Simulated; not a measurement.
CsCdCl3: several calculations on one system

**1. Relaxation**

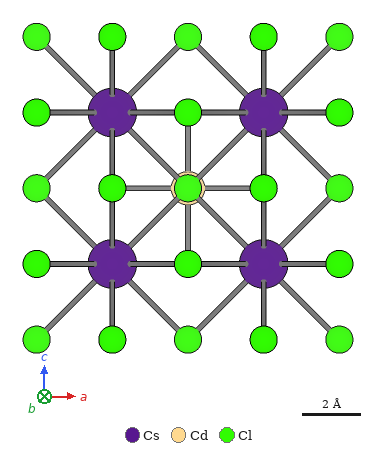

A crystal of CsCdCl$_{3}$ (set up in Pm-3m), before the relaxation. Style: ball-and-stick. Shown: the cell of the calculation, along the b axis.

Case: relaxed at 2 GPa.

The calculation used DFT r2SCAN, scalar-relativistic, plane waves, PAW.

Input
```yaml
crystal:
  lattice:
    - [5.2238886467, 0.0, 0.0]
    - [0.0, 5.2238886467, 0.0]
    - [0.0, 0.0, 5.2238886467]
  atoms:
    - { symbol: Cs, position: [0.0, 0.0, 0.0] }
    - { symbol: Cd, position: [0.5, 0.5, 0.5] }
    - { symbol: Cl, position: [0.0, 0.5, 0.5] }
    - { symbol: Cl, position: [0.5, 0.0, 0.5] }
    - { symbol: Cl, position: [0.5, 0.5, 0.0] }
basis:
  ecutwfc: 500
kpoints:
  mp_grid: { grid: [6, 6, 6] }
hamiltonian:
  xc: r2scan
scf:
  occupations: { method: gaussian, width: 0.02 }
output:
  forces: true
  stress: true
  eigenvalues: true
relax:
  adjacent_minimum: "off"
  f_tol: 0.008
  max_steps: 50
  cell: { stress_tol: 0.08, p_target: 2.0 }
```

Launched with:
```bash
dft run input.yaml --threads 1 --pin off --max-ram 2560MiB --backend cpu --events-out ev --progress --plain --runs-dir out
```

**Predict the outcome.**

Over 1 accepted move (2 points after the start) the energy rises by 7.2 meV per atom. With the target pressure of 2 GPa, the enthalpy E + pV changes by −3.5 meV per atom. All forces vanish by symmetry, so only the cell relaxes. Pressure: 0.73 GPa at the start and 2.00 GPa at the end. At 1 point the geometry stayed and the basis and grid were re-selected for the new cell (energy shift of 0.1 meV per atom at most each time). The atoms keep their places relative to the cell (all moves are under 0.005 Å). Cell: a = b = c 5.224 → 5.171 Å (−1.0 %). Volume −3.0 %. Among the contacts that change: Cs1–Cl3 3.694 → 3.657 Å, Cd2–Cl3 2.612 → 2.586 Å. The space group stays Pm-3m (No. 221). The run took 39 s on 1 thread of Arm Neoverse V1, with other jobs on the host, peak memory 0.71 GiB.

Step by step:

| step | E − E(0), meV/atom | pressure, GPa | volume, Å³/atom | note |
| --- | --- | --- | --- | --- |
| 0 | 0.00 | 0.73 | 28.511 |  |
| 1 | 7.07 | 2.01 | 27.656 |  |
| 2 | 7.18 | 2.00 | 27.656 | same geometry, new basis |

After the run, drawn alike:

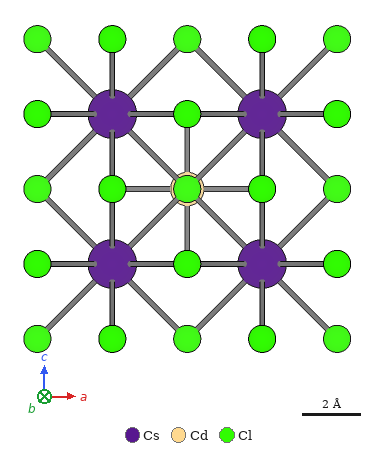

**2. Relaxation**

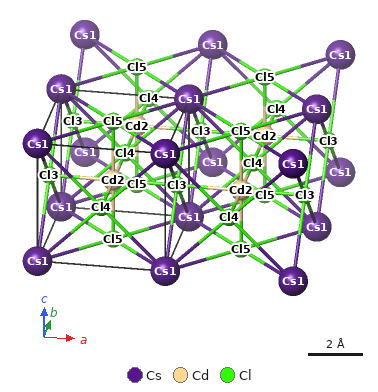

Solid CsCdCl₃ (set up in Pm-3m), before the relaxation. The picture is a ball-and-stick view of the cell of the calculation, repeated 2 × 2 × 1 with one cell outlined, seen from a free direction.

Case: relaxed at 20 GPa.

All numbers below come from an electronic-structure code, DFT r2SCAN, scalar-relativistic, plane waves, PAW.

Input file:
```yaml
crystal:
  lattice:
    - [4.8200685669, 0.0, 0.0]
    - [0.0, 4.8200685669, 0.0]
    - [0.0, 0.0, 4.8200685669]
  atoms:
    - { symbol: Cs, position: [0.0, 0.0, 0.0] }
    - { symbol: Cd, position: [0.5, 0.5, 0.5] }
    - { symbol: Cl, position: [0.0, 0.5, 0.5] }
    - { symbol: Cl, position: [0.5, 0.0, 0.5] }
    - { symbol: Cl, position: [0.5, 0.5, 0.0] }
basis:
  ecutwfc: 500
kpoints:
  mp_grid: { grid: [6, 6, 6] }
hamiltonian:
  xc: r2scan
scf:
  occupations: { method: gaussian, width: 0.02 }
output:
  forces: true
  stress: true
  eigenvalues: true
relax:
  adjacent_minimum: "off"
  f_tol: 0.008
  max_steps: 50
  cell: { stress_tol: 0.08, p_target: 20.0 }
```

Run as
```bash
dft run input.yaml --threads 1 --pin off --max-ram 2560MiB --backend cpu --events-out ev --progress --plain --runs-dir out
```

> What does the optimiser find from here?

After 2 accepted moves (3 points after the start) the energy has risen by 55.8 meV per atom. With the target pressure of 20 GPa, the enthalpy E + pV changes by −3.9 meV per atom. All forces vanish by symmetry, so only the cell relaxes. Pressure: 17.50 GPa at the start and 19.95 GPa at the end. The SCF was repeated once at an unchanged geometry on a basis and grid sized afresh for the cell, which shifted the energy by 0.1 meV per atom at most. The atoms keep their places relative to the cell (all moves are under 0.005 Å). Cell: a = b = c 4.820 → 4.786 Å (−0.7 %). Volume −2.1 %. Among the contacts that change: Cs1–Cl3 3.408 → 3.384 Å, Cd2–Cl3 2.410 → 2.393 Å. The space group stays Pm-3m (No. 221). Cost: 41 s on 1 thread of Arm Neoverse V1, with other jobs on the host, peak memory 0.61 GiB.

**3. Series**

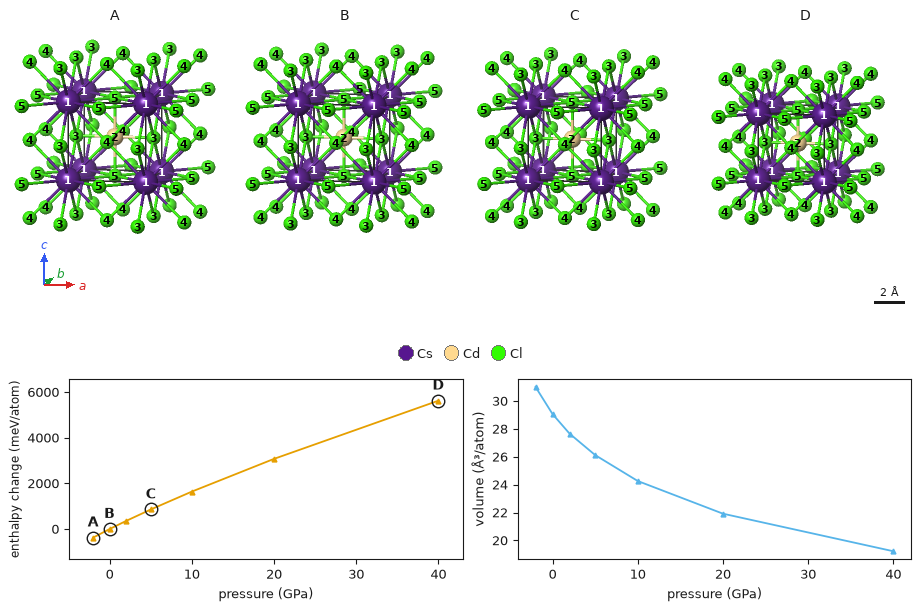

Members of a series of calculations on crystalline CsCdCl3 (set up in Pm-3m), marked on the first curve. Style: ball-and-stick. Shown: the cell of the calculation, slightly off an axis.

All numbers below come from an electronic-structure code, DFT r2SCAN, scalar-relativistic, plane waves, PAW. (plane-wave cutoff 500 eV; k-point mesh 6 × 6 × 6; occupations gaussian; smearing width 0.02 eV; no spin polarisation)

Question: Describe the series.

Answer: The structure is relaxed at several pressures. A (pressure −2.0 GPa): enthalpy change −374 meV/atom, volume 31.01 Å³ per atom. B (pressure 0.0 GPa): enthalpy change 0.0 meV/atom, volume 29.06 Å³ per atom. C (pressure 5.0 GPa): enthalpy change 856 meV/atom, volume 26.12 Å³ per atom. D (pressure 40.0 GPa): enthalpy change 5625 meV/atom, volume 19.22 Å³ per atom. The rest compares A with D. Cell: a = b = c 5.372 → 4.581 Å (−14.7 %). Volume −38.0 %. Some distances before and after: Cl–Cs 3.799 → 3.239 Å, Cd–Cl 2.686 → 2.290 Å.
